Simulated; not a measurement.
## Gd$_{2}$InNi$_{2}$: single-point calculation (part 1 of 2)

System: Gd$_{2}$InNi$_{2}$ (Cmmm, 10 atoms in the cell).
Method: DFT PBE, scalar-relativistic, plane waves, PAW, spin-polarised.

The structure derives from a Materials Project entry. It belongs to a series of runs on one base structure; here: all 4 sites taken by Gd. Figures and captions count atoms from 1; the log counts them from 0 in places.

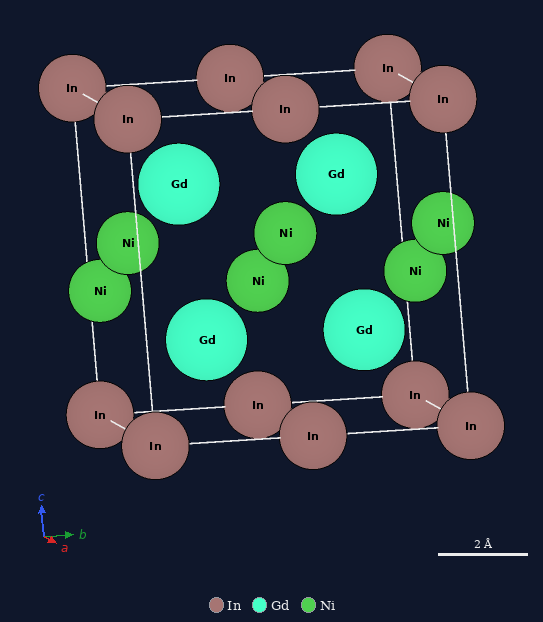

Figure 1. The structure as given in the input (spheres-only view of the cell of the calculation, seen slightly off an axis). An atom can appear more than once, as a periodic image.

## Key numbers

```csv
quantity,value
outcome,converged
space group (tolerance 0.01 Å),Cmmm (65)
electrons treated,170
free energy,−71888.5790 eV
Fermi energy,13.933 eV
gap on the k-point mesh,none (metallic)
net moment of the cell,28.37 μB
integrated absolute moment,28.77 μB
pressure,0.03 GPa
largest force (length of the vector),0.049 eV/Å
hardware,"8 threads of AMD EPYC 7571, 32 GiB of memory available, shared host"
wall time,77 s (CPU time 9.8 min)
peak memory,2.2 GiB
```

## Remarks

The electronic state found may not be the lowest one.

## The input
```yaml
crystal:
  lattice:
    - [3.9181814631, 0.0, 0.0]
    - [0.0, 0.0, -7.5255075504]
    - [-1.9590907315, 7.1662253973, 0.0]
  atoms:
    - { symbol: In, position: [0.0, 0.5, 0.0] }
    - { symbol: In, position: [0.0, 0.0, 0.0] }
    - { symbol: Gd, position: [0.6374191841, 0.25, 0.2748383682], spin: 7.64 }
    - { symbol: Gd, position: [0.6374191841, 0.75, 0.2748383682], spin: 7.64 }
    - { symbol: Gd, position: [0.3625808159, 0.25, 0.7251616318], spin: 7.64 }
    - { symbol: Gd, position: [0.3625808159, 0.75, 0.7251616318], spin: 7.64 }
    - { symbol: Ni, position: [0.8008214497, 0.5, 0.6016428995] }
    - { symbol: Ni, position: [0.8008214497, 0.0, 0.6016428995] }
    - { symbol: Ni, position: [0.1991785503, 0.5, 0.3983571005] }
    - { symbol: Ni, position: [0.1991785503, 0.0, 0.3983571005] }
basis:
  ecutwfc: 420
kpoints:
  mp_grid: { grid: [6, 4, 6] }
hamiltonian:
  xc: pbe
scf:
  occupations: { method: gaussian, width: 0.05 }
  lower_state_search: "off"
output:
  forces: true
  stress: true
  eigenvalues: true
  populations: true
  hubbard: { sites: [{ species: Gd, l: f }] }
magnetization:
  spin_polarized: true
```

Run as:
```bash
dft run input.yaml --threads 8 --pin off --max-ram 14336MiB --backend cpu --events-out ev --progress --plain --runs-dir out
```

## The program's output
```
Gd: projections on atomic orbitals take those of the free atom [Kr 4d10] 4f7 5s2 5p6 5d1 6s2, of charge +0.00 (hamiltonian.pseudopotentials.projection_atoms); the dataset's partial waves leave at most 2.5e-4 of an orbital's norm unspanned inside its sphere
Engine: dft, x86_64-unknown-linux-gnu
Pseudopotentials: kind: paw
Pseudopotential: In, paw, valence charge 13, recommended cutoff 420 eV (normal), In.paw
Pseudopotential: Gd, paw, valence charge 18, recommended cutoff 420 eV (normal), Gd.paw
Pseudopotential: Ni, paw, valence charge 18, recommended cutoff 420 eV (normal), Ni.paw
Functional definition: PBE
  parameter kappa = 0.804
  parameter beta = 0.06672455060314922
  exchange = pbe_x(kappa = kappa, mu = beta*pi^2/3)
  correlation = pbe_c(beta = beta)
Crystal: 10 atoms, lattice volume = 211.306 Å³
Basis set: ecut = 420 eV, 4129 PW (Γ), exchange–correlation on 54×108×100 points (8 copies of the dense FFT grid, shifted against one another)
Bands: 121, of which v1, the nominal top of the filled ones, is band 85 counted from 1 (84 counted from 0)
Symmetry: 16 space group operations
Space group: Cmmm (ITA 65), of the structure as read, at distance tolerance 6.0e-5 Å
Magnetic group: BNS 65.481 (UNI 579), of the structure as read, at distance tolerance 6.0e-5 Å
k-points: 39 of 144
Non-local potential: In, projectors of the file, l = 0: 2, l = 1: 2, l = 2: 2, l = 3: 2
Non-local potential: Gd, projectors of the file, l = 0: 3, l = 1: 2, l = 2: 2, l = 3: 3
Non-local potential: Ni, projectors of the file, l = 0: 3, l = 1: 2, l = 2: 3, l = 3: 1
PAW form: soft (Blöchl's): semilocal exchange-correlation on the pseudo side does not see the compensation charge
PAW one-centre angular grid: In, 590 points (default); XC on 64 Gauss nodes
PAW one-centre angular grid: Gd, 590 points (default); XC on 64 Gauss nodes
PAW one-centre angular grid: Ni, 590 points (default); XC on 64 Gauss nodes
Initial density: superposition of atomic densities (chi_scale 0.1, normalization cell, long waves kept (reshape's long-wave potential 0.01 eV rms))
Starting moments: Σ|m| = 30.56 μB on 4 of 10 sites
Initial wavefunctions: pseudopotential atomic-orbital guess
Functional: x = pbe(κ = 0.804, μ = 0.2195149727645171), c = pbe(β = 0.06672455060314922)
SCF iter   1: F=—  HF=-71879.934198 eV  |F-HF|=—  |Δ(HF+E_count)|=         —  Δρ=2.16e-1 (↑1.69e-1 ↓2.16e-1)  dr2=2.04e1  dr2_m=7.09e1  M=30.685 μB ∫|m|=31.412 μB  β_m=1.00  ethr=3.10e-3  ⟨swp⟩=5.8  Hψ=31995  notcnv=0  defer=123
preconditioner: auto → Kerker (q_TF=auto, 2.631 Å⁻¹)  [metal: Δε(μ)=0.010 eV  Ē_g=9.816 eV  σ=0.050 eV  W_gap=0.11  n_scr=60 (ndim 8)  ℏωp=29.1 eV  f_vac=0.000  D(μ)=5.73/eV (n_scr^D=36)]
spin=Collinear: Kerker preconditioning applied to the charge; magnetization (m = ρ↑ − ρ↓) channel mixes plain (no charge-response kernel on spin).
SCF iter   2: F=—  HF=-71867.425235 eV  |F-HF|=—  |Δ(HF+E_count)|=    1.25e1  Δρ=2.59e-2 (↑2.03e-2 ↓2.59e-2)  dr2=6.22e0  dr2_m=1.76e-1  M=28.411 μB ∫|m|=28.865 μB  β_m=0.30  ethr=3.10e-3  ⟨swp⟩=2.6  Hψ=19130  notcnv=0  defer=1196
SCF iter   3: F=—  HF=-71879.116653 eV  |F-HF|=—  |Δ(HF+E_count)|=    1.17e1  Δρ=3.32e-2 (↑2.69e-2 ↓3.32e-2)  dr2=1.24e1  dr2_m=3.11e-1  M=29.279 μB ∫|m|=29.672 μB  β_m=0.30  ethr=3.10e-3  ⟨swp⟩=2.9  Hψ=15956  notcnv=0  defer=1234
SCF iter   4: F=—  HF=-71883.714501 eV  |F-HF|=—  |Δ(HF+E_count)|=    4.60e0  Δρ=1.65e-2 (↑7.00e-3 ↓1.65e-2)  dr2=1.65e0  dr2_m=1.24e-1  M=28.913 μB ∫|m|=29.518 μB  β_m=0.30  ethr=3.10e-3  ⟨swp⟩=2.4  Hψ=13080  notcnv=0  defer=1225
SCF iter   5: F=—  HF=-71886.088150 eV  |F-HF|=—  |Δ(HF+E_count)|=    2.37e0  Δρ=8.32e-3 (↑5.24e-3 ↓8.32e-3)  dr2=2.07e-1  dr2_m=5.42e-2  M=28.724 μB ∫|m|=29.336 μB  β_m=0.30  ethr=9.73e-4  ⟨swp⟩=2.2  Hψ=14851  notcnv=0  defer=1212
SCF iter   6: F=—  HF=-71887.349117 eV  |F-HF|=—  |Δ(HF+E_count)|=    1.26e0  Δρ=5.47e-3 (↑5.47e-3 ↓4.65e-3)  dr2=1.21e-1  dr2_m=1.74e-2  M=28.540 μB ∫|m|=29.059 μB  β_m=0.30  ethr=1.21e-4  ⟨swp⟩=3.0  Hψ=16323  notcnv=0  defer=1217
SCF iter   7: F=—  HF=-71887.970296 eV  |F-HF|=—  |Δ(HF+E_count)|=   6.21e-1  Δρ=4.06e-3 (↑4.06e-3 ↓3.57e-3)  dr2=5.35e-2  dr2_m=1.48e-2  M=28.541 μB ∫|m|=29.073 μB  β_m=1.00  ethr=7.09e-5  ⟨swp⟩=2.5  Hψ=13782  notcnv=0  defer=1217
SCF iter   8: F=—  HF=-71888.251847 eV  |F-HF|=—  |Δ(HF+E_count)|=   2.82e-1  Δρ=2.05e-3 (↑1.83e-3 ↓2.05e-3)  dr2=2.33e-2  dr2_m=2.37e-3  M=28.446 μB ∫|m|=28.944 μB  β_m=1.00  ethr=3.15e-5  ⟨swp⟩=2.5  Hψ=16225  notcnv=0  defer=1217
SCF iter   9: F=—  HF=-71888.400847 eV  |F-HF|=—  |Δ(HF+E_count)|=   1.49e-1  Δρ=1.39e-3 (↑1.39e-3 ↓6.46e-4)  dr2=7.74e-3  dr2_m=3.53e-4  M=28.394 μB ∫|m|=28.860 μB  β_m=0.30  ethr=1.37e-5  ⟨swp⟩=2.0  Hψ=10940  notcnv=0  defer=1217
SCF iter  10: F=—  HF=-71888.488795 eV  |F-HF|=—  |Δ(HF+E_count)|=   8.79e-2  Δρ=1.26e-3 (↑1.26e-3 ↓5.24e-4)  dr2=5.75e-3  dr2_m=3.40e-4  M=28.389 μB ∫|m|=28.845 μB  β_m=0.30  ethr=4.55e-6  ⟨swp⟩=2.0  Hψ=11072  notcnv=0  defer=1217
SCF iter  11: F=—  HF=-71888.533712 eV  |F-HF|=—  |Δ(HF+E_count)|=   4.49e-2  Δρ=4.13e-4 (↑4.13e-4 ↓4.10e-4)  dr2=3.69e-4  dr2_m=2.36e-4  M=28.391 μB ∫|m|=28.843 μB  β_m=0.30  ethr=3.38e-6  ⟨swp⟩=2.0  Hψ=13595  notcnv=0  defer=1217
Mixer restart at iter 11: flushing history
spin-set hold released at iteration 11 (site moments contracting): the magnetisation degrees of freedom join the quasi-Newton model from the next iteration; the mixer history was flushed
SCF iter  12: F=—  HF=-71888.555982 eV  |F-HF|=—  |Δ(HF+E_count)|=   2.23e-2  Δρ=4.01e-4 (↑3.25e-4 ↓4.01e-4)  dr2=2.44e-4  dr2_m=1.97e-4  M=28.388 μB ∫|m|=28.834 μB  β_m=0.65  ethr=2.17e-7  ⟨swp⟩=2.0  Hψ=14867  notcnv=0  defer=1217
SCF iter  13: F=—  HF=-71888.578829 eV  |F-HF|=—  |Δ(HF+E_count)|=   2.28e-2  Δρ=5.76e-4 (↑5.76e-4 ↓4.15e-4)  dr2=1.85e-3  dr2_m=4.29e-5  M=28.383 μB ∫|m|=28.811 μB  β_m=0.58  ethr=1.43e-7  ⟨swp⟩=2.1  Hψ=16289  notcnv=0  defer=1217
SCF iter  14: F=—  HF=-71888.578802 eV  |F-HF|=—  |Δ(HF+E_count)|=   2.70e-5  Δρ=7.03e-4 (↑4.28e-4 ↓7.03e-4)  dr2=2.15e-3  dr2_m=4.73e-5  M=28.377 μB ∫|m|=28.802 μB  β_m=0.51  ethr=1.43e-7  ⟨swp⟩=2.0  Hψ=15037  notcnv=0  defer=1217
SCF iter  15: F=—  HF=-71888.578679 eV  |F-HF|=—  |Δ(HF+E_count)|=   1.23e-4  Δρ=2.68e-4 (↑3.15e-5 ↓2.68e-4)  dr2=1.24e-4  dr2_m=3.81e-5  M=28.375 μB ∫|m|=28.795 μB  β_m=0.58  ethr=1.43e-7  ⟨swp⟩=2.4  Hψ=12836  notcnv=0  defer=1213
SCF iter  16: F=—  HF=-71888.578669 eV  |F-HF|=—  |Δ(HF+E_count)|=   9.74e-6  Δρ=1.42e-4 (↑4.70e-5 ↓1.42e-4)  dr2=2.49e-5  dr2_m=1.53e-5  M=28.375 μB ∫|m|=28.792 μB  β_m=0.78  ethr=7.28e-8  ⟨swp⟩=1.7  Hψ=9967  notcnv=0  defer=1213
SCF iter  17: F=—  HF=-71888.579001 eV  |F-HF|=—  |Δ(HF+E_count)|=   3.31e-4  Δρ=7.69e-5 (↑7.69e-5 ↓3.60e-5)  dr2=9.74e-6  dr2_m=4.13e-6  M=28.373 μB ∫|m|=28.782 μB  β_m=0.89  ethr=1.46e-8  ⟨swp⟩=2.0  Hψ=14121  notcnv=0  defer=1213
SCF iter  18: F=—  HF=-71888.579001 eV  |F-HF|=—  |Δ(HF+E_count)|=   3.84e-7  Δρ=2.02e-5 (↑5.52e-6 ↓2.02e-5)  dr2=7.40e-7  dr2_m=2.53e-7  M=28.372 μB ∫|m|=28.778 μB  β_m=0.94  ethr=5.73e-9  ⟨swp⟩=2.1  Hψ=11404  notcnv=0  defer=1213
SCF iter  19: F=—  HF=-71888.579001 eV  |F-HF|=—  |Δ(HF+E_count)|=   3.73e-9  Δρ=1.38e-5 (↑1.38e-5 ↓9.57e-6)  dr2=1.03e-6  dr2_m=1.99e-8  M=28.372 μB ∫|m|=28.777 μB  β_m=0.97  ethr=4.35e-10  ⟨swp⟩=2.0  Hψ=13644  notcnv=0  defer=1213
SCF iter  20: F=—  HF=-71888.579001 eV  |F-HF|=—  |Δ(HF+E_count)|=   2.47e-8  Δρ=9.00e-6 (↑9.00e-6 ↓7.03e-6)  dr2=4.52e-7  dr2_m=3.00e-9  M=28.372 μB ∫|m|=28.777 μB  β_m=0.55  ethr=4.35e-10  ⟨swp⟩=1.0  Hψ=8225  notcnv=0  defer=1213
SCF iter  21: F=-71888.579001 eV  HF=-71888.579001 eV  |F-HF|=3.67e-9  |Δ(HF+E_count)|=   3.15e-8  Δρ=8.66e-7 (↑8.66e-7 ↓4.19e-7)  dr2=3.06e-9  dr2_m=1.66e-10  M=28.372 μB ∫|m|=28.777 μB  ethr=5.88e-11  ⟨swp⟩=11.0  Hψ=46309  notcnv=0
SCF 1 converged in 21 iterations: F = -71888.579001 eV  dr2 = 3.06e-9
  greatest PAW one-centre occupation: 1.001 electrons in one spin orbital (limit 2), on the Ni atom at site 9 (counted from 0), in its partial waves of l = 1
```

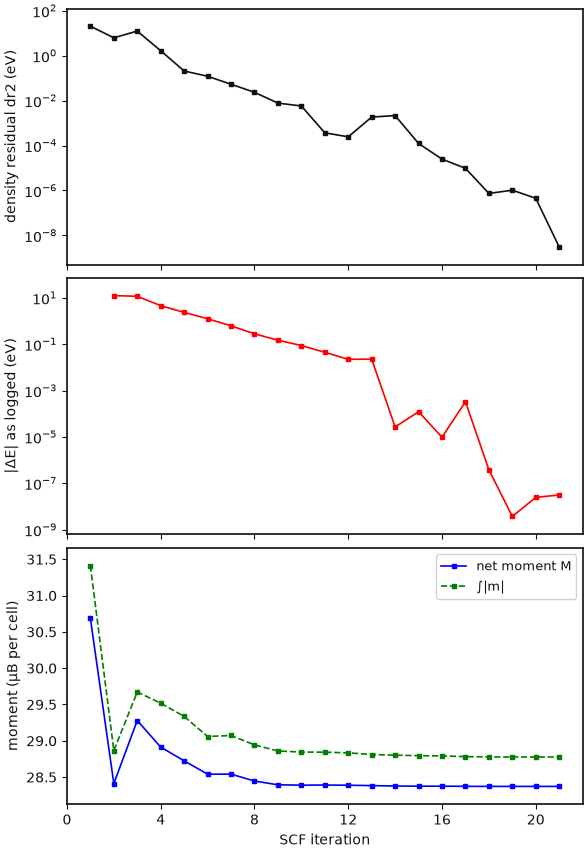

Figure 2. Convergence of the self-consistent field: density residual dr2, size of the energy change and magnetic moment against the SCF iteration. The residual comes down, with one marked jump up, by a factor of about 8, at step 13. The net moment goes from 30.7 to 28.4 μB per cell.

```
SCF converged after 21 iterations
Magnetization: 28.3723 μB (99.1862 up, 70.8138 down)
Absolute magnetization: 28.7735 μB (∫|ρ↑−ρ↓|, with the PAW one-centre terms)
Spin contamination: 0.1314 ħ² per cell (⟨S²⟩ above its minimum at these occupations)
Per-site moments (μB) at R_I (Å): [(-0.012531099166104263, 1.1775706679541291), (-0.012531099166104006, 1.1775706679541291), (6.947757656846343, 1.1784172154016674), (6.947757656846345, 1.1784172154016674), (6.947757656846347, 1.1784172154016674), (6.947757656846347, 1.1784172154016674), (-0.0369451668406395, 1.0070644093076133), (-0.03694516684063974, 1.0070644093076133), (-0.03694516684063968, 1.0070644093076133), (-0.03694516684063924, 1.0070644093076133)]
Free energy (F): -71888.579001 eV
Harris-Foulkes:  -71888.579001 eV  (|F-HF|=3.67e-9)
Internal energy: -71888.571388 eV  (E = F + TS)
E sigma→0 (E₀):  -71888.575195 eV
Entropy (-TS):   -0.007613 eV (-0.761 meV/atom)
Fermi energy:    13.932869 eV
--- Per-component energies (eV) ---
  E_band       = -1354.984152
  E_kinetic    = 3237.418415
  E_local      = -29553.244803  (includes V_loc(G=0)·N_el)
  E_nonlocal   = 4442.177568
  E_hartree    = 12656.973614
  E_xc         = -1704.808164
  E_vxc        = -1650.094674  (∫ρ·V_xc dr)
  E_paw        = -40637.329650  (= ΣΔE_a)
  E_vpaw       = -3145.179673  (= ΣTr[D̂ρ^β])
  E_aug_tail   = 0.002207  (compensation charges beyond the density's cutoff)
  E_ewald      = -20329.760575
  E_smearing   = -0.007613  (= −TS)
  E_closure    = 0.000000  (closes the sum)
  Σ components = -71888.579001   (vs F -71888.579001, Δ=0.00e0)
```
